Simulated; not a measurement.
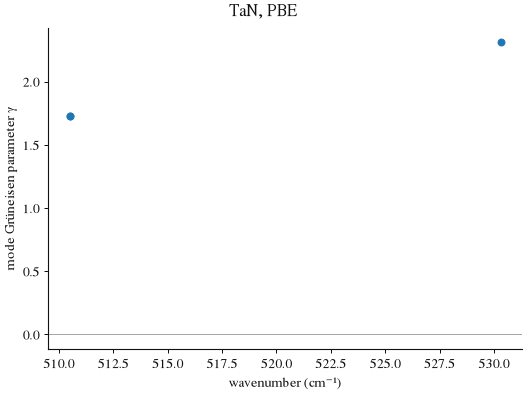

Figure. Mode Grüneisen parameters against frequency for TaN, space group P-6m2 (No. 187).

They run from 1.73 to 2.31; none is negative, so every mode shown stiffens under compression.

Calculation: mode Grüneisen parameters, minus d ln(frequency) over d ln(volume), from cells at 0.98 and 1.02 times the rest volume with shape and atoms relaxed, modes matched by rank; plane waves with PAW datasets, Γ-centred k mesh. Level: PBE, no spin polarisation.

wave cutoff 420 eV; k mesh 18×18×14; occupations Fermi–Dirac; smearing width 0.15 eV; phonon method linear response; q mesh 1×1×1.

The given structure:
```yaml
crystal:
  lattice:
    - [2.95047, 0.00000, 0.00000]
    - [-1.47524, 2.55518, 0.00000]
    - [0.00000, 0.00000, 2.89735]
  atoms:
    - { symbol: Ta, position: [0.33333, 0.66667, 0.50000] }
    - { symbol: N, position: [0.00000, 0.00000, 0.00000] }
```

Limits of the calculation: metal sensitive to the k mesh.

Time and hardware: 6 timed runs behind this took 14 to 62 s of wall time each (median 45 s), on one thread of AMD EPYC 9R45 (Zen 5) or Intel Xeon Platinum 8488C (Sapphire Rapids). The hosts were shared with other jobs. The program was a development build.
